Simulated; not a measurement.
## Electronic structure of Al$_{2}$GaN$_{3}$ in real space

Input file:

```
crystal:
  lattice:
    - [1.9143666454, 0.0, -7.2299072435]
    - [5.7894607505, 4.7373964479, -0.001389473]
    - [5.7894607505, -4.7373964479, -0.001389473]
  atoms:
    - { symbol: Al, position: [0.6106663486, 0.9442146195, 0.9442146195] }
    - { symbol: Al, position: [0.6106663486, 0.6108812861, 0.2775479528] }
    - { symbol: Al, position: [0.6106663486, 0.2775479528, 0.6108812861] }
    - { symbol: Al, position: [0.2233272288, 0.8889051652, 0.8889051652] }
    - { symbol: Al, position: [0.2233272288, 0.5555718319, 0.2222384985] }
    - { symbol: Al, position: [0.2233272288, 0.2222384985, 0.5555718319] }
    - { symbol: Al, position: [0.5555723518, 0.2231076519, 0.2231076519] }
    - { symbol: Al, position: [0.5555723518, 0.8897743186, 0.5564409852] }
    - { symbol: Al, position: [0.5555723518, 0.5564409852, 0.8897743186] }
    - { symbol: Al, position: [0.8866289053, 0.5538924458, 0.5538924458] }
    - { symbol: Al, position: [0.8866289053, 0.2205591124, 0.8872257791] }
    - { symbol: Al, position: [0.8866289053, 0.8872257791, 0.2205591124] }
    - { symbol: Ga, position: [0.9422579499, 0.277157432, 0.277157432] }
    - { symbol: Ga, position: [0.9422579499, 0.9438240987, 0.6104907653] }
    - { symbol: Ga, position: [0.9422579499, 0.6104907653, 0.9438240987] }
    - { symbol: Ga, position: [0.2784367175, 0.6095513958, 0.6095513958] }
    - { symbol: Ga, position: [0.2784367175, 0.2762180625, 0.9428847292] }
    - { symbol: Ga, position: [0.2784367175, 0.9428847292, 0.2762180625] }
    - { symbol: "N", position: [0.8147534322, 0.1473034985, 0.1473034985] }
    - { symbol: "N", position: [0.8147534322, 0.8139701651, 0.4806368318] }
    - { symbol: "N", position: [0.8147534322, 0.4806368318, 0.8139701651] }
    - { symbol: "N", position: [0.1471523341, 0.4813652367, 0.4813652367] }
    - { symbol: "N", position: [0.1471523341, 0.1480319033, 0.81469857] }
    - { symbol: "N", position: [0.1471523341, 0.81469857, 0.1480319033] }
    - { symbol: "N", position: [0.4850254221, 0.8184266004, 0.8184266004] }
    - { symbol: "N", position: [0.4850254221, 0.4850932671, 0.1517599337] }
    - { symbol: "N", position: [0.4850254221, 0.1517599337, 0.4850932671] }
    - { symbol: "N", position: [0.0987609828, 0.7647622466, 0.7647622466] }
    - { symbol: "N", position: [0.0987609828, 0.4314289133, 0.0980955799] }
    - { symbol: "N", position: [0.0987609828, 0.0980955799, 0.4314289133] }
    - { symbol: "N", position: [0.4362948776, 0.0952499886, 0.0952499886] }
    - { symbol: "N", position: [0.4362948776, 0.7619166553, 0.428583322] }
    - { symbol: "N", position: [0.4362948776, 0.428583322, 0.7619166553] }
    - { symbol: "N", position: [0.7563224593, 0.431428719, 0.431428719] }
    - { symbol: "N", position: [0.7563224593, 0.0980953857, 0.7647620524] }
    - { symbol: "N", position: [0.7563224593, 0.7647620524, 0.0980953857] }
basis:
  ecutwfc: 420
  xc_grid: 2
kpoints:
  mp_grid: { grid: [2, 2, 2], shift: [0.5, 0.5, 0.5] }
hamiltonian:
  xc: pbe
scf:
  occupations: { method: gaussian, width: 0.01 }
output:
  forces: true
  stress: true
  eigenvalues: true
  write_density: true
  write_potential: true
  elf: true
  volumetric_format: npy
```

Command:

```sh
dft run input.yaml --threads 4 --pin off --max-ram 10240MiB --backend cpu --events-out ev --progress --plain --runs-dir out
```

Space group Cm; a structure from a database of computed crystals, not necessarily the ambient phase.

Method: DFT PBE, scalar-relativistic, plane waves, PAW.

Core electrons are frozen (PAW), and the valence fields are smoothed inside the atomic spheres.

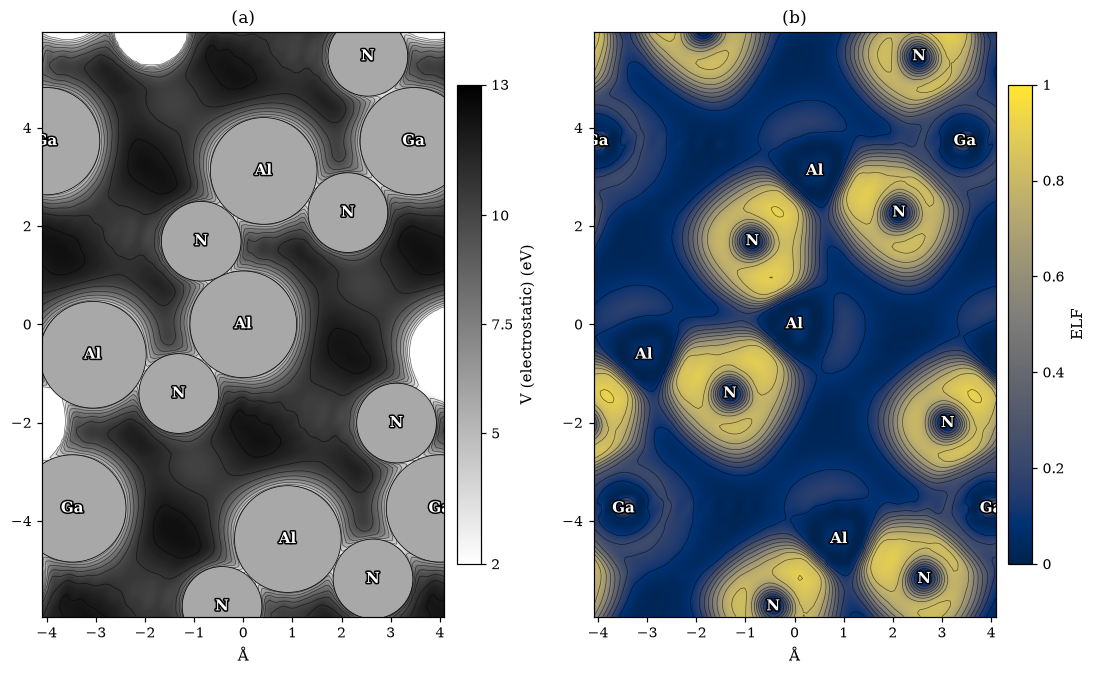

Figure 1. (a) electrostatic potential energy of an electron; (b) electron localisation function on the (011̄) plane of the calculation cell. Grey discs cover the atomic cores in the potential map.

> Interpret the plot.

The section cuts through Al, Ga and N sites. Al–N (1.89 Å): the ELF peaks at about 0.90 between the atoms; a polar covalent bond. Ga–N (1.98 Å): the ELF peaks at about 0.80 in the valence shell of N, 0.7 Å from its nucleus, and is about 0.45 at the midpoint. Outside the cores the potential energy rises away from the atoms and is highest about 1.8 Å from the nearest atoms; its zero is arbitrary.

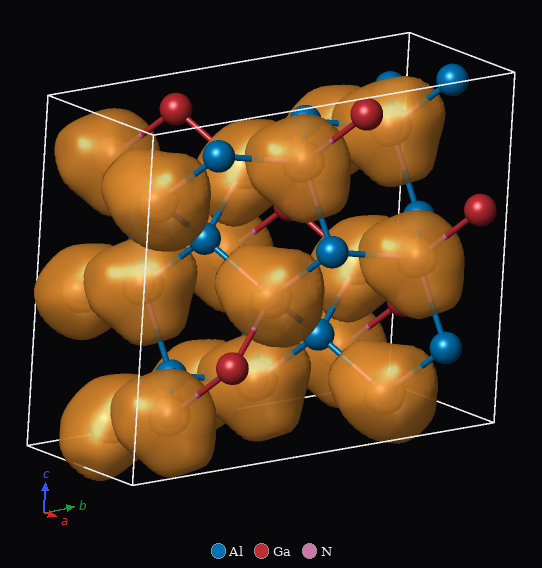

Figure 2. Isosurface of the electron localisation function at 0.65 (orange), seen slightly off an axis. Core shells and regions of very low density are left out. Sticks mark near contacts.

> Where are the electrons localised?

The ELF exceeds this value in 18 regions on N in which the atom's valence shell and bonds are merged, counted in one cell of 36 atoms. Regions shared between cells count once. Along the contacts the grid gives the following. Ga–N (1.95 Å): the ELF peaks at about 0.85 in the valence shell of N, 0.7 Å from its nucleus, and is about 0.45 at the midpoint.

> Does the calculation make it a metal, or give it a gap?

It is gapped, with a Kohn–Sham gap of 4.2 eV on the k-point mesh (the band edges may lie off the mesh, which would make the gap smaller).

Timing: the PBE single point behind this (36 atoms in its input) took 11 s on 4 threads of Arm Neoverse V1, with a peak memory of 0.98 GiB. The host was shared, and the program was a development build.
